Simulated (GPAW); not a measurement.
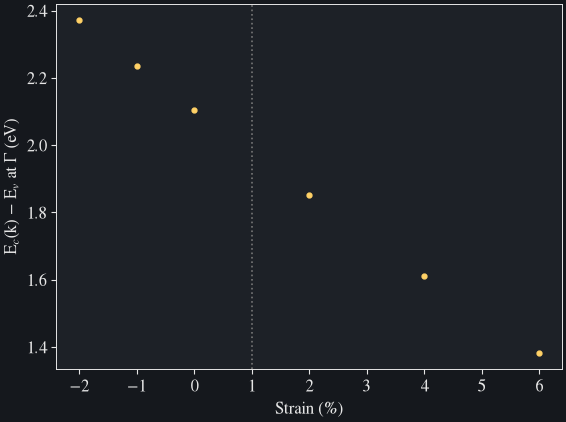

Lowest conduction level at Γ, counted from the valence-band top at Γ. One run is left out (dotted line).

System: zincblende ZnS, space group F-43m, 2 atoms in the primitive cell; unstrained, cubic a = 5.404 Å. The cell is strained along x, y and z by the value listed. The atoms keep their fractional positions. GPAW 26.7.0; PBE, GPAW PAW data sets (gpaw-data 1.2.1), no spin polarisation, no spin-orbit coupling, 9×9×9 k mesh, 600 eV cutoff, Fermi-Dirac smearing of 0.05 eV.

```
strain  Γ (eV)  gap on the mesh (eV)
  −2 %    2.37                  2.37
  −1 %    2.24                  2.24
   0 %    2.10                  2.10
  +2 %    1.85                  1.85
  +4 %    1.61                  1.61
  +6 %    1.38                  1.38
```

**Estimate the values at +1 %.**

A fit through the other points gives 1.98 eV at Γ (a parabola). The run itself gives 1.98 eV, within 0.01 eV of the estimate.

LDA, GGA and most meta-GGA functionals understate gaps.

Timing: 7 timed runs behind this (PBE band structure; inputs of 2 atoms) needed 30 to 34 s of wall time each (median 32 s), on one thread of Intel Xeon 6975P-C (Granite Rapids). The hosts were shared with other jobs, which can slow a run.
